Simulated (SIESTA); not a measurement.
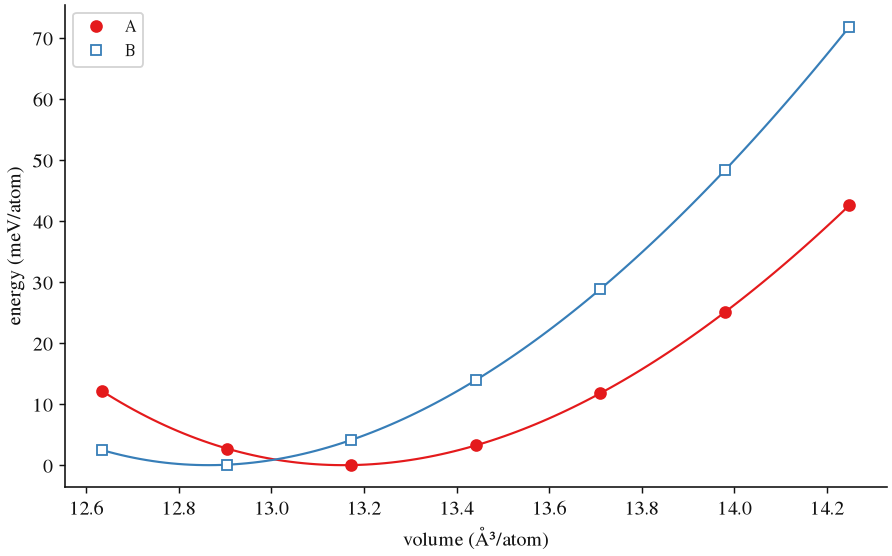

The figure compares two calculations of the energy against volume, each curve from its own zero. The first is for FeS₂, space group Pnnm (No. 58).

The cell holds 6 atoms.

How it was computed, with SIESTA 5.4.2: DFT in numerical atomic orbitals with pseudopotentials, collinear spins; energies at scaled volumes of the given cell, shape and fractions fixed, counted from the fit's minimum, third-order Birch-Murnaghan fit. Level: LDA, collinear spin.

```
         setting                                                                     value
          k mesh                                                                     4×4×6
     occupations                                                               Fermi–Dirac
  smearing width                                                                   0.05 eV
      potentials  PseudoDojo 0.4 standard, converted to PSML, two zetas on semicore shells
program settings                                             basis DZP, mesh cutoff 800 Ry
```

In the second, the level changes from LDA to PBEsol.

**Which of A and B is the second calculation, and what did the change do?**

A. The equilibrium volume rises from 12.86 to 13.16 Å³/atom (+2.3 %) and the bulk modulus falls from 187 to 174 GPa (−7.0 %).

For both, limits of the calculation: mulliken charges of long orbitals; short basis over semicore shells; shape and atomic fractions are frozen while scaling, which makes layered, chain and framework solids too stiff.

V0 and the bulk modulus come from third-order Birch–Murnaghan fits.

Wall times with 6 atoms in the input: LDA single point (7 runs), 2.9 to 3.2 min each; PBEsol single point (7 runs), 3.8 to 5.3 min each; LDA equation of state, 21 min; PBEsol equation of state, 29 min. They ran on one thread of Arm Neoverse V1 or Arm Neoverse V2. Each time covers all that its run computed. The hosts were shared, so the times are rough.
